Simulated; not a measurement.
**InSe: a changed input and its effect**

System: InSe (4 atoms in the cell).
Method of run 1: DFT PBEsol+D3(BJ), scalar-relativistic, plane waves, PAW, no spin polarisation.

The structure derives from an entry of the Crystallography Open Database. Text and figures count atoms from 1; the logs count them from 0 in places.

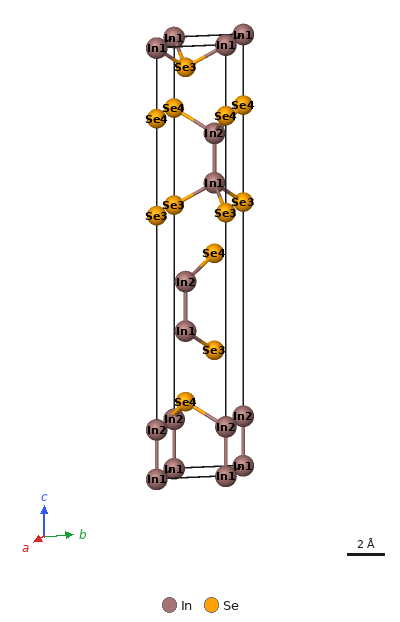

Figure 1. The structure (ball-and-stick view of the cell 3 times as large as that of the calculation, set on its symmetry axes, seen slightly off an axis; atoms are numbered from 1 in the order of the input). An atom can appear more than once, as a periodic image.

### Input, run 1
```yaml
crystal:
  lattice:
    - [1.953356208, 1.1277707325, 7.8925490066]
    - [-1.953356208, 1.1277707325, 7.8925490066]
    - [0.0, -2.255541465, 7.8925490066]
  atoms:
    - { symbol: In, position: [-0.0012524831, -0.0012524831, -0.0012524831] }
    - { symbol: In, position: [0.1135620144, 0.1135620144, 0.1135620144] }
    - { symbol: Se, position: [0.6102557477, 0.6102557477, 0.6102557477] }
    - { symbol: Se, position: [0.835134721, 0.835134721, 0.835134721] }
basis:
  ecutwfc: 420
kpoints:
  mp_grid: { grid: [12, 12, 12] }
  band_path: { path: [VBM, CBM], npoints: 2 }
hamiltonian:
  xc: pbesol
  dispersion: d3bj
scf:
  occupations: { method: gaussian, width: 0.02 }
output:
  forces: true
  stress: true
  eigenvalues: true
checkpoint:
  read: start.run
  write: ck
  compress: false
  write_wavefunctions: false
  write_every: 100000
```

Launched with:
```bash
dft run input.yaml --threads 1 --pin off --max-ram 2560MiB --backend cpu --events-out ev --progress --plain --runs-dir out
```

Hardware: 1 thread of Intel Xeon (Sapphire Rapids), 32 GiB of memory available, shared host.

### Output, shortened to warnings, some set-up lines, iterations and results (run 1)
```
Basis set: ecut = 420 eV, 2049 PW (Γ), FFT grids on a1−a3, a2−a3, a3, exchange–correlation on 54×54×120 points (8 copies of the dense FFT grid, shifted against one another)
Symmetry: 6 space group operations
k-points: 189 of 1728 (time reversal used)
Initial density: read from a saved state, or passed on in memory by an earlier SCF of this step, an earlier step, the calling program or the single point that the run made first
[...]
SCF iter   1: F=—  HF=-21902.329608 eV  |F-HF|=—  |Δ(HF+E_count)|=         —  Δρ=3.41e-7  dr2=1.47e-10  ethr=1.03e-7  ⟨swp⟩=3.1  Hψ=45053  notcnv=0
SCF iter   2: F=-21902.329608 eV  HF=-21902.329608 eV  |F-HF|=3.64e-11  |Δ(HF+E_count)|=   2.87e-9  Δρ=2.37e-7  dr2=6.44e-11  ethr=1.00e-12  ⟨swp⟩=6.9  Hψ=28984  notcnv=0
SCF 1 converged in 2 iterations: F = -21902.329608 eV  dr2 = 6.44e-11
NSCF: frozen V_eff on 32 k-points
NSCF: frozen V_eff on 32 k-points
NSCF: frozen V_eff on 32 k-points
NSCF: frozen V_eff on 32 k-points
NSCF: frozen V_eff on 4 k-points
NSCF: frozen V_eff on 12 k-points
NSCF: frozen V_eff on 4 k-points
NSCF: frozen V_eff on 10 k-points
NSCF: frozen V_eff on 10 k-points
NSCF: frozen V_eff on 10 k-points
NSCF: frozen V_eff on 3 k-points
SCF converged after 2 iterations
Free energy (F): -21902.329608 eV
Harris-Foulkes:  -21902.329608 eV  (|F-HF|=3.64e-11)
Internal energy: -21902.329608 eV  (E = F + TS)
E sigma→0 (E₀):  -21902.329608 eV
Fermi energy:    8.994754 eV
--- Per-component energies (eV) ---
  E_band       = -839.755731
  E_kinetic    = 726.892137
  E_local      = -7501.473515  (includes V_loc(G=0)·N_el)
  E_nonlocal   = -448.521232
  E_hartree    = 3475.567624
  E_xc         = -635.004689
  E_vxc        = -397.785365  (∫ρ·V_xc dr)
  E_paw        = -11903.819024  (= ΣΔE_a)
  E_vpaw       = -170.002095  (= ΣTr[D̂ρ^β])
  E_aug_tail   = -0.001135  (compensation charges beyond the density's cutoff)
  E_ewald      = -5617.157852
  E_disp       = -1.300627  (pairwise vdW)
  E_core_change = 2.488706  (= ΣΔE_core)
  E_smearing   = -0.000000  (= −TS)
  E_closure    = -0.000000  (closes the sum)
  Σ components = -21902.329608   (vs F -21902.329608, Δ=0.00e0)
--- Forces (eV/Å), atoms counted from 1 ---
  atom   1  In     0.00000000     0.00000000     0.00453028
  atom   2  In    -0.00000000     0.00000000    -0.00684269
  atom   3  Se     0.00000000     0.00000000    -0.00000693
  atom   4  Se     0.00000000    -0.00000000     0.00231905
  max |Σ_I F_I| component: 2.86e-7 eV/Å
--- Stress (GPa, compression-positive) ---
        1.984230       0.000000       0.000000
        0.000000       1.984230       0.000000
        0.000000       0.000000       2.017473
  P = ⅓ Tr σ = 1.9953 GPa (19.953 kbar)
```

For run 2 the input was changed thus:
```diff
-    - [1.953356208, 1.1277707325, 7.8925490066]
-    - [-1.953356208, 1.1277707325, 7.8925490066]
-    - [0.0, -2.255541465, 7.8925490066]
+    - [1.9158707838, 1.1061285128, 7.7676844154]
+    - [-1.9158707838, 1.1061285128, 7.7676844154]
+    - [0.0, -2.2122570255, 7.7676844154]
-    - { symbol: In, position: [-0.0012524831, -0.0012524831, -0.0012524831] }
-    - { symbol: In, position: [0.1135620144, 0.1135620144, 0.1135620144] }
-    - { symbol: Se, position: [0.6102557477, 0.6102557477, 0.6102557477] }
-    - { symbol: Se, position: [0.835134721, 0.835134721, 0.835134721] }
+    - { symbol: In, position: [-0.0013128277, -0.0013128277, -0.0013128277] }
+    - { symbol: In, position: [0.1136963498, 0.1136963498, 0.1136963498] }
+    - { symbol: Se, position: [0.6081859978, 0.6081859978, 0.6081859978] }
+    - { symbol: Se, position: [0.83713048, 0.83713048, 0.83713048] }
```

What does this change do to the results?

With the same functional and potentials, run 2 lies 29.7 meV per atom higher. The gap on the mesh goes from 0.48 to 0.69 eV. The pressure goes from 2.00 to 5.02 GPa. The volume per atom goes from 26.08 to 24.69 Å³. The plane waves at Γ go from 2049 to 1939.

### Output, shortened to warnings, some set-up lines, iterations and results (run 2)
```
Basis set: ecut = 420 eV, 1939 PW (Γ), FFT grids on a1−a3, a2−a3, a3, exchange–correlation on 54×54×108 points (8 copies of the dense FFT grid, shifted against one another)
Symmetry: 6 space group operations
k-points: 189 of 1728 (time reversal used)
Initial density: read from a saved state, or passed on in memory by an earlier SCF of this step, an earlier step, the calling program or the single point that the run made first
[...]
SCF iter   1: F=—  HF=-21902.210885 eV  |F-HF|=—  |Δ(HF+E_count)|=         —  Δρ=3.28e-7  dr2=1.23e-10  ethr=5.73e-8  ⟨swp⟩=3.3  Hψ=45426  notcnv=0
SCF iter   2: F=-21902.210885 eV  HF=-21902.210885 eV  |F-HF|=6.91e-11  |Δ(HF+E_count)|=   8.47e-9  Δρ=1.70e-7  dr2=4.28e-11  ethr=1.00e-12  ⟨swp⟩=6.7  Hψ=28121  notcnv=0
SCF 1 converged in 2 iterations: F = -21902.210885 eV  dr2 = 4.28e-11
NSCF: frozen V_eff on 32 k-points
NSCF: frozen V_eff on 32 k-points
NSCF: frozen V_eff on 32 k-points
NSCF: frozen V_eff on 32 k-points
NSCF: frozen V_eff on 30 k-points
NSCF: frozen V_eff on 13 k-points
NSCF: frozen V_eff on 31 k-points
NSCF: frozen V_eff on 7 k-points
NSCF: frozen V_eff on 13 k-points
NSCF: frozen V_eff on 11 k-points
NSCF: frozen V_eff on 4 k-points
NSCF: frozen V_eff on 14 k-points
NSCF: frozen V_eff on 2 k-points
NSCF: frozen V_eff on 7 k-points
NSCF: frozen V_eff on 11 k-points
NSCF: frozen V_eff on 8 k-points
NSCF: frozen V_eff on 1 k-points
NSCF: frozen V_eff on 2 k-points
NSCF: frozen V_eff on 1 k-points
NSCF: frozen V_eff on 3 k-points
SCF converged after 2 iterations
Free energy (F): -21902.210885 eV
Harris-Foulkes:  -21902.210885 eV  (|F-HF|=6.91e-11)
Internal energy: -21902.210885 eV  (E = F + TS)
E sigma→0 (E₀):  -21902.210885 eV
Fermi energy:    9.889624 eV
--- Per-component energies (eV) ---
  E_band       = -798.489342
  E_kinetic    = 729.524642
  E_local      = -7334.201025  (includes V_loc(G=0)·N_el)
  E_nonlocal   = -448.580077
  E_hartree    = 3411.978011
  E_xc         = -636.373840
  E_vxc        = -399.584224  (∫ρ·V_xc dr)
  E_paw        = -11903.608246  (= ΣΔE_a)
  E_vpaw       = -169.603642  (= ΣTr[D̂ρ^β])
  E_aug_tail   = -0.001143  (compensation charges beyond the density's cutoff)
  E_ewald      = -5722.063292
  E_disp       = -1.374620  (pairwise vdW)
  E_core_change = 2.488706  (= ΣΔE_core)
  E_smearing   = -0.000000  (= −TS)
  E_closure    = 0.000000  (closes the sum)
  Σ components = -21902.210885   (vs F -21902.210885, Δ=0.00e0)
--- Forces (eV/Å), atoms counted from 1 ---
  atom   1  In     0.00000000    -0.00000000    -0.00060683
  atom   2  In     0.00000000     0.00000000     0.00122626
  atom   3  Se     0.00000000     0.00000000     0.00039720
  atom   4  Se     0.00000000    -0.00000000    -0.00101676
  max |Σ_I F_I| component: 1.23e-7 eV/Å
--- Stress (GPa, compression-positive) ---
        5.027735       0.000000       0.000000
        0.000000       5.027735      -0.000000
        0.000000      -0.000000       4.996284
  P = ⅓ Tr σ = 5.0173 GPa (50.173 kbar)
```

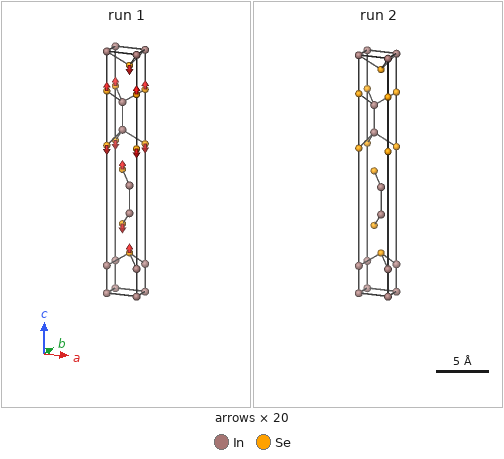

Figure 2. The two input geometries at one scale (ball-and-stick view of the cell 3 times as large as that of the calculation, set on its symmetry axes, seen slightly off an axis). The red arrows on the first give the shifts of the atoms relative to the cell, with their mean removed, magnified 20 times. The largest move relative to the cell is that of a Se atom, 0.048 Å. Largest moves by element: Se 0.048 Å, In 0.003 Å. (The mean shift of all atoms is removed.) The volume changes by −5.3 %, with a = b 3.907 → 3.832 Å (−1.9 %), c 23.678 → 23.303 Å (−1.6 %). Among the contacts that change: In–In 2.719 → 2.680 Å, In–Se 2.603 → 2.578 Å.

### The two runs side by side

| quantity | run 1 | run 2 |
| --- | --- | --- |
| outcome | converged | converged |
| free energy per atom (eV) | −5475.5824 | −5475.5527 |
| gap on the mesh (eV) | 0.48 | 0.69 |
| pressure (GPa) | 2.00 | 5.02 |
| volume per atom (Å³) | 26.08 | 24.69 |
| largest force (eV/Å) | 0.007 | 0.001 |
| irreducible k-points | 189 | 189 |
| plane waves at Γ | 2049 | 1939 |
| wall time (shared host) | 43 s | 48 s |

For run 2: The cell is under a pressure of 5.0 GPa at this level, so it is not at its volume of zero pressure.
